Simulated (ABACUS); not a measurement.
## Run report: HgF2, geometry relaxation (part 1 of 2)

The run: geometry relaxation of HgF2 (3 atoms in the cell). Method and program: Kohn-Sham DFT of a periodic cell, PBE, PseudoDojo NC SR 0.5 PBE standard, no spin polarisation (ABACUS 3.10.1).

The structure derives from an entry of the Crystallography Open Database.

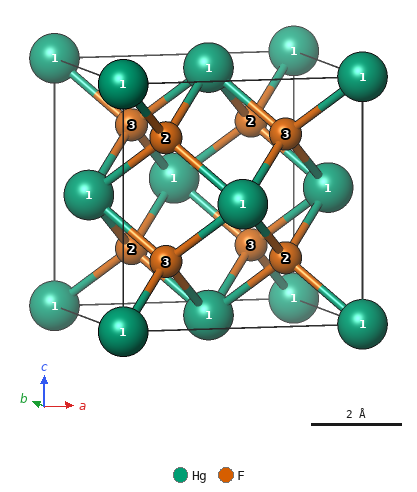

The starting structure (ball-and-stick view of the cell 4 times as large as that of the calculation, set on its symmetry axes, seen slightly off an axis; atoms are numbered from 1 in the order of the input). An atom can appear more than once, as a periodic image.

Input
```python
"""ABACUS run from a structure file: ASE reads it, the script writes STRU, KPT and INPUT."""
import re
import subprocess
from ase.io import read
from ase.units import Bohr

atoms = read("HgF2.cif")
atoms = atoms[(-atoms.numbers).argsort(kind="stable")]  # ABACUS lists atoms element by element
pseudo = {'Hg': 'Hg.upf', 'F': 'F.upf'}
orbital = {}
magmoms = None
kmesh = [6, 6, 6]
params = {
    'suffix': 'HgF2',
    'calculation': 'cell-relax',
    'basis_type': 'pw',
    'pseudo_dir': './',
    'symmetry': 1,
    'dft_functional': 'pbe',
    'ecutwfc': 84,
    'pseudo_rcut': 7,
    'nspin': 1,
    'nbands': 21,
    'ks_solver': 'dav',
    'smearing_method': 'fd',
    'smearing_sigma': 0.00367493,
    'scf_thr': 1e-08,
    'scf_nmax': 100,
    'mixing_type': 'broyden',
    'mixing_beta': 0.7,
    'cal_force': 1,
    'cal_stress': 1,
    'relax_nmax': 60,
    'force_thr_ev': 0.005,
    'relax_method': 'cg',
    'out_stru': 1,
    'stress_thr': 0.5,
    'fixed_axes': 'shape',
    'kpar': 4,
}

symbols = atoms.get_chemical_symbols()
elements = list(dict.fromkeys(symbols))
lines = ["ATOMIC_SPECIES"] + [f"{e} {atoms.get_masses()[symbols.index(e)]:.4f} {pseudo[e]}" for e in elements]
if orbital:
    lines += ["", "NUMERICAL_ORBITAL"] + [orbital[e] for e in elements]
lines += ["", "LATTICE_CONSTANT", f"{1 / Bohr:.10f}", "", "LATTICE_VECTORS"]
lines += [" ".join(f"{x:.10f}" for x in v) for v in atoms.cell]
lines += ["", "ATOMIC_POSITIONS", "Direct"]
for e in elements:
    lines += ["", e, "0.0", str(symbols.count(e))]
    for i, p in enumerate(atoms.get_scaled_positions(wrap=False)):
        if symbols[i] == e:
            mag = "" if magmoms is None else " mag " + " ".join(str(x) for x in (magmoms[i] if isinstance(magmoms[i], list) else [magmoms[i]]))
            lines.append(" ".join(f"{x:.10f}" for x in p) + " 1 1 1" + mag)
open("STRU", "w").write("\n".join(lines) + "\n")
open("KPT", "w").write("K_POINTS\n0\nGamma\n%d %d %d 0 0 0\n" % tuple(kmesh))
open("INPUT", "w").write("INPUT_PARAMETERS\n" + "".join(f"{k:<20s}{v}\n" for k, v in params.items()))

done = subprocess.run(['mpirun', '-np', '4', 'abacus'])
if done.returncode:
    raise SystemExit(done.returncode)
log = open("OUT.HgF2/running_cell-relax.log").read()
print("final energy (eV):", re.findall(r"FINAL_ETOT_IS (\S+)", log))
```

File HgF2.cif
```
data_HgF2
_cell_length_a 3.91737157
_cell_length_b 3.91737157
_cell_length_c 3.91737157
_cell_angle_alpha 60.00000000
_cell_angle_beta 60.00000000
_cell_angle_gamma 60.00000000
_space_group_name_H-M_alt 'P1'
_space_group_name_Hall 'P 1'
_space_group_IT_number 1
loop_
_space_group_symop_operation_xyz
'x,y,z'
loop_
_atom_site_label
_atom_site_type_symbol
_atom_site_symmetry_multiplicity
_atom_site_Wyckoff_symbol
_atom_site_fract_x
_atom_site_fract_y
_atom_site_fract_z
_atom_site_occupancy
Hg1 Hg 1 a 0.0000000000 0.0000000000 0.0000000000 1
F1 F 1 a 0.7500000000 0.7500000000 0.7500000000 1
F2 F 1 a 0.2500000000 0.2500000000 0.2500000000 1
```

File INPUT
```
INPUT_PARAMETERS
suffix              HgF2
calculation         cell-relax
basis_type          pw
pseudo_dir          ./
symmetry            1
dft_functional      pbe
ecutwfc             84
pseudo_rcut         7
nspin               1
nbands              21
ks_solver           dav
smearing_method     fd
smearing_sigma      0.00367493
scf_thr             1e-08
scf_nmax            100
mixing_type         broyden
mixing_beta         0.7
cal_force           1
cal_stress          1
relax_nmax          60
force_thr_ev        0.005
relax_method        cg
out_stru            1
stress_thr          0.5
fixed_axes          shape
kpar                4
```

File STRU
```
ATOMIC_SPECIES
Hg 200.5920 Hg.upf
F 18.9984 F.upf

LATTICE_CONSTANT
1.8897261258

LATTICE_VECTORS
3.9173715700 0.0000000000 0.0000000000
1.9586857850 3.3925432957 0.0000000000
1.9586857850 1.1308477652 3.1985204931

ATOMIC_POSITIONS
Direct

Hg
0.0
1
0.0000000000 0.0000000000 0.0000000000 1 1 1

F
0.0
2
0.7500000000 0.7500000000 0.7500000000 1 1 1
0.2500000000 0.2500000000 0.2500000000 1 1 1
```

File KPT
```
K_POINTS
0
Gamma
6 6 6 0 0 0
```

Command:
```bash
OMP_NUM_THREADS=1 python run_abacus.py > log
```

Log
```
ABACUS v3.10.1

               Atomic-orbital Based Ab-initio Computation at UStc

 ------------------------------------------------------------------------------------

 READING GENERAL INFORMATION
                           global_out_dir = OUT.HgF2/
                           global_in_card = INPUT
                               pseudo_dir = ./
                              orbital_dir =
                                    DSIZE = 4
                                    GSIZE = 1

 READING UNITCELL INFORMATION
                                    ntype = 2
                  lattice constant (Bohr) = 1.88973
              lattice constant (Angstrom) = 1

 READING ATOM TYPE 1
                               atom label = Hg
                      L=0, number of zeta = 1
                      L=1, number of zeta = 1
                      L=2, number of zeta = 1
             number of atom for this type = 1

 READING ATOM TYPE 2
                               atom label = F
                      L=0, number of zeta = 1
                      L=1, number of zeta = 1
                      L=2, number of zeta = 1
             number of atom for this type = 2

                        TOTAL ATOM NUMBER = 3
DIRECT COORDINATES
    atom                   x                   y                   z     mag                  vx                  vy                  vz
taud_Hg1            0.0000000000        0.0000000000        0.0000000000  0.0000        0.0000000000        0.0000000000        0.0000000000
taud_F1            0.7500000000        0.7500000000        0.7500000000  0.0000        0.0000000000        0.0000000000        0.0000000000
taud_F2            0.2500000000        0.2500000000        0.2500000000  0.0000        0.0000000000        0.0000000000        0.0000000000

                          Volume (Bohr^3) = 286.857
                             Volume (A^3) = 42.5078

 Lattice vectors: (Cartesian coordinate: in unit of a_0)
             +3.91737                  +0                  +0
             +1.95869            +3.39254                  +0
             +1.95869            +1.13085            +3.19852
 Reciprocal vectors: (Cartesian coordinate: in unit of 2 pi/a_0)
            +0.255273           -0.147382           -0.104215
                   -0           +0.294764           -0.104215
                   +0                  -0           +0.312645
 The esolver type has been set to : ksdft_pw

                PAO radial cut off (Bohr) = 7

 Read in pseudopotential file is Hg.upf
                     pseudopotential type = NC
          exchange-correlation functional = PBE
                 nonlocal core correction = 1
                        valence electrons = 20
                                     lmax = 3
                           number of zeta = 4
                     number of projectors = 7
                           L of projector = 0
                           L of projector = 0
                           L of projector = 1
                           L of projector = 1
                           L of projector = 2
                           L of projector = 2
                           L of projector = 3
                PAO radial cut off (Bohr) = 7

 Read in pseudopotential file is F.upf
                     pseudopotential type = NC
          exchange-correlation functional = PBE
                 nonlocal core correction = 1
                        valence electrons = 7
                                     lmax = 2
                           number of zeta = 2
                     number of projectors = 5
                           L of projector = 0
                           L of projector = 0
                           L of projector = 1
                           L of projector = 1
                           L of projector = 2
     initial pseudo atomic orbital number = 18

 SETUP THE ELECTRONS NUMBER
            electron number of element Hg = 20
      total electron number of element Hg = 20
             electron number of element F = 7
       total electron number of element F = 14
            AUTOSET number of electrons:  = 34
                           occupied bands = 17
                                   NBANDS = 21
                                   NLOCAL = 27

%%%%%%%%%%%%%%%%%%%%%%%%%%%%%%%%%%%%%%%%%%%%%%%%%%%%%%%%%%%%%%%%%%%%%%%%%%%%%%%%%%%%%%%%%%%%%%%%%%%%%%%%%%
 Warning: the number of valence electrons in pseudopotential > 12 for Hg: [Xe] 4f14 5d10 6s2
 Pseudopotentials with additional electrons can yield (more) accurate outcomes, but may be less efficient.
 If you're confident that your chosen pseudopotential is appropriate, you can safely ignore this warning.
%%%%%%%%%%%%%%%%%%%%%%%%%%%%%%%%%%%%%%%%%%%%%%%%%%%%%%%%%%%%%%%%%%%%%%%%%%%%%%%%%%%%%%%%%%%%%%%%%%%%%%%%%%

 SETUP THE PLANE WAVE BASIS
 energy cutoff for charge/potential (unit:Ry) = 336
            fft grid for charge/potential = [ 45, 45, 45 ]
                        fft grid division = [ 1, 1, 1 ]
        big fft grid for charge/potential = [ 45, 45, 45 ]
                                     nbxx = 91125
                                     nrxx = 91125

 SETUP PLANE WAVES FOR CHARGE/POTENTIAL
                    number of plane waves = 29939
                         number of sticks = 1273

 PARALLEL PW FOR CHARGE/POTENTIAL
     PROC   COLUMNS(POT)             PW
        1           1273          29939
 --------------- sum -------------------
        1           1273          29939
                            number of |g| = 314
                                  max |g| = 30.3666
                                  min |g| = 0

----------- Double Check Mixing Parameters Begin ------------
mixing_type: broyden
mixing_beta: 0.7
mixing_gg0: 1
mixing_gg0_min: 0.1
mixing_ndim: 8
----------- Double Check Mixing Parameters End ------------

 LATTICE VECTORS: (CARTESIAN COORDINATE: IN UNIT OF A0)
             +3.91737                  +0                  +0
             +1.95869            +3.39254                  +0
             +1.95869            +1.13085            +3.19852
                       right hand lattice = 1
                                   NORM_A = 3.91737
                                   NORM_B = 3.91737
                                   NORM_C = 3.91737
                           ALPHA (DEGREE) = 60
                           BETA  (DEGREE) = 60
                           GAMMA (DEGREE) = 60

 The lattice vectors have been changed (STRU_SIMPLE.cif)

(for optimal symmetric configuration:)
                             BRAVAIS TYPE = 3
                     BRAVAIS LATTICE NAME = 03. Cubic F (face-centered)
                                    ibrav = 3
                                    IBRAV = 3
                                  BRAVAIS = FACE CENTERED CUBIC
                       LATTICE CONSTANT A = 5.54
Original cell was already a primitive cell.
                        ROTATION MATRICES = 48
              PURE POINT GROUP OPERATIONS = 48
                   SPACE GROUP OPERATIONS = 48
                              POINT GROUP = O_h
               POINT GROUP IN SPACE GROUP = O_h

 SETUP K-POINTS
                                    nspin = 1
                   Input type of k points = Monkhorst-Pack(Gamma)
                                   nkstot = 216
                       right hand lattice = 1
(for reciprocal lattice: )
                             BRAVAIS TYPE = 2
                     BRAVAIS LATTICE NAME = 02. Cubic I (body-centered)
                                    ibrav = 2
                       right hand lattice = 1
(for k-lattice: )
                             BRAVAIS TYPE = 2
                     BRAVAIS LATTICE NAME = 02. Cubic I (body-centered)
                                    ibrav = 2
                       right hand lattice = 1
                        ROTATION MATRICES = 48
                               nkstot_ibz = 16
K-POINTS REDUCTION ACCORDING TO SYMMETRY
     IBZ    DIRECT_X    DIRECT_Y    DIRECT_Z  WEIGHT  ibz2bz
       1  0.00000000  0.00000000  0.00000000  0.0046       0
       2  0.16666667  0.16666667  0.16666667  0.0370       1
       3  0.33333333  0.33333333  0.33333333  0.0370       2
       4  0.50000000  0.50000000  0.50000000  0.0185       3
       5  0.16666667  0.16666667  0.00000000  0.0278       7
       6  0.33333333  0.33333333  0.16666667  0.1111       8
       7  0.50000000  0.50000000  0.33333333  0.1111       9
       8  0.50000000  0.33333333  0.33333333  0.1111      10
       9  0.33333333  0.16666667  0.16666667  0.0556      11
      10  0.33333333  0.33333333  0.00000000  0.0278      14
      11  0.50000000  0.50000000  0.16666667  0.1111      15
      12 -0.33333333  0.33333333  0.33333333  0.0556      16
      13  0.50000000  0.50000000  0.00000000  0.0139      21
      14  0.50000000  0.33333333  0.16666667  0.1111      51
      15  0.50000000  0.33333333 -0.33333333  0.1111      52
      16  0.50000000  0.33333333 -0.16666667  0.0556      58

                               nkstot now = 16
[... K-POINTS DIRECT COORDINATES: 16 rows ...]

           k-point number in this process = 4
       minimum distributed K point number = 4
[... stars of the k points ...]

[... K-POINTS CARTESIAN COORDINATES: 4 rows ...]

[... K-POINTS DIRECT COORDINATES: 4 rows ...]

 SETUP PLANE WAVES FOR WAVE FUNCTIONS
     energy cutoff for wavefunc (unit:Ry) = 84
              fft grid for wave functions = [ 45, 45, 45 ]
                    number of plane waves = 4477
                         number of sticks = 361

 PARALLEL PW FOR WAVE FUNCTIONS
     PROC   COLUMNS(POT)             PW
        1            361           4477
 --------------- sum -------------------
        1            361           4477

 SETUP NONLOCAL PSEUDOPOTENTIALS IN PLANE WAVE BASIS
 Hg non-local projectors:
 projector 1 L=0
 projector 2 L=0
 projector 3 L=1
 projector 4 L=1
 projector 5 L=2
 projector 6 L=2
 projector 7 L=3
 F non-local projectors:
 projector 1 L=0
 projector 2 L=0
 projector 3 L=1
 projector 4 L=1
 projector 5 L=2
      TOTAL NUMBER OF NONLOCAL PROJECTORS = 51

 Init Non-Local PseudoPotential table :
 Init Non-Local-Pseudopotential done.

                                     npwx = 3750

 Make real space PAO into reciprocal space.
       max mesh points in Pseudopotential = 701
     dq(describe PAO in reciprocal space) = 0.01
                                    max q = 1841

 number of pseudo atomic orbitals for Hg is 4
WARNING: norm of atomic wavefunction # 3 of atomic type Hg is 0.999986, renormalized
WARNING: norm of atomic wavefunction # 4 of atomic type Hg is 0.998859, renormalized

 number of pseudo atomic orbitals for F is 2
WARNING: norm of atomic wavefunction # 2 of atomic type F is 0.999994, renormalized

 -------------------------------------------
 STEP OF RELAXATION : 1
 -------------------------------------------
                                 init_chg = atomic

 PW ALGORITHM --------------- ION=   1  ELEC=   1--------------------------------

 Density error is 0.417189269421
                          Error Threshold = 0.01
----------------------------------------------------------
     Energy           Rydberg                 eV
----------------------------------------------------------
 E_KohnSham     -431.6493932077      -5872.8912858673
 E_Harris       -429.9974677234      -5850.4156866100
 E_Fermi        0.5319305055         7.2372858148
----------------------------------------------------------

 PW ALGORITHM --------------- ION=   1  ELEC=   2--------------------------------

 Density error is 0.327002848616
                          Error Threshold = 0.001227027263
----------------------------------------------------------
     Energy           Rydberg                 eV
----------------------------------------------------------
 E_KohnSham     -431.7572309519      -5874.3584936474
 E_Harris       -433.5593567982      -5898.8776736705
 E_Fermi        0.6128106207         8.3377162370
----------------------------------------------------------

 PW ALGORITHM --------------- ION=   1  ELEC=   3--------------------------------

 Density error is 0.00366755597656
                          Error Threshold = 0.000961773084164
----------------------------------------------------------
     Energy           Rydberg                 eV
----------------------------------------------------------
 E_KohnSham     -431.8243632277      -5875.2718751188
 E_Harris       -431.7101842271      -5873.7183901185
 E_Fermi        0.5493134723         7.4737932120
----------------------------------------------------------

 PW ALGORITHM --------------- ION=   1  ELEC=   4--------------------------------

 Density error is 0.000282691096319
                          Error Threshold = 1.07869293428e-05
----------------------------------------------------------
     Energy           Rydberg                 eV
----------------------------------------------------------
 E_KohnSham     -431.8250414284      -5875.2811025123
 E_Harris       -431.8882202818      -5876.1406949116
 E_Fermi        0.5533121136         7.5281975175
----------------------------------------------------------

 PW ALGORITHM --------------- ION=   1  ELEC=   5--------------------------------

 Density error is 3.76414039008e-05
                          Error Threshold = 8.31444400937e-07
----------------------------------------------------------
     Energy           Rydberg                 eV
----------------------------------------------------------
 E_KohnSham     -431.8251062907      -5875.2819850098
 E_Harris       -431.7816855619      -5874.6912156868
 E_Fermi        0.5520676925         7.5112663000
----------------------------------------------------------
```
